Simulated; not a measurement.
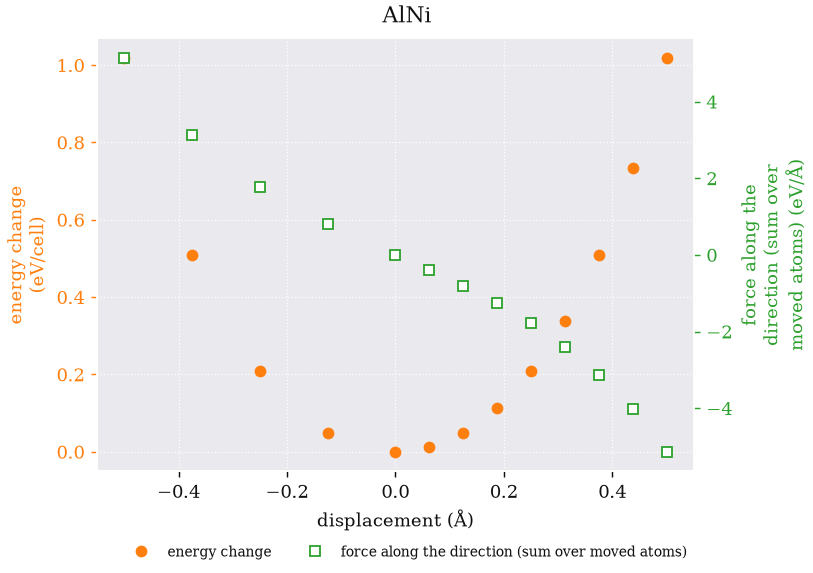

The picture above shows the energy change and force along the direction (sum over moved atoms) against displacement for AlNi, space group Pm-3m (No. 221).

Structure:
```xyz
2
Lattice="2.8622 0.0000 0.0000 0.0000 2.8622 0.0000 0.0000 0.0000 2.8622" Properties=species:S:1:pos:R:3 pbc="T T T"
Al    0.0000    0.0000    0.0000
Ni    1.4311    1.4311    1.4311
```

Method: all atoms of one element of a crystal moved along a line, all else fixed, by plane-wave density functional theory with PAW datasets, free energies less that of the undisturbed cell; scalar-relativistic. Level: PBEsol, no spin polarisation.

wave cutoff 420 eV; k mesh 20×20×20; occupations Gaussian; smearing width 0.15 eV; k shift (0, 0, 0) (mesh steps); start relaxed; moved element Ni; direction (−0.5774, −0.5774, −0.5774) (Cartesian unit vector).

The points at displacement −0.375, −0.125, 0.25 and 0.5 follow from computed ones by symmetry.

Question: Is the starting structure at a minimum along this coordinate?

Answer: Yes: the energy rises on both sides of the starting structure, which is therefore a minimum along this path.

Question: How does the force along the direction (sum over moved atoms) vary with displacement?

Answer: It falls from 5.1 eV/Å at displacement −0.5000 Å to −5.1 eV/Å at 0.5000 Å, and changes sign near 0.00 Å.

Keep in mind: no spin polarisation, a magnetic state may lie lower.

Timing: 9 of the runs behind this (PBEsol single point; inputs of 2 atoms) needed 2.8 to 51 s of wall time each (median 44 s), on 1 to 2 threads of Arm Neoverse V2 or Intel Xeon at 2.5 GHz (Skylake/Cascade Lake). Launch command of the longest: `dft run input.yaml --threads 1 --pin off --max-ram 2560MiB --backend cpu --events-out ev --progress --plain --runs-dir out`. The hosts were shared with other jobs. The program was a development build.
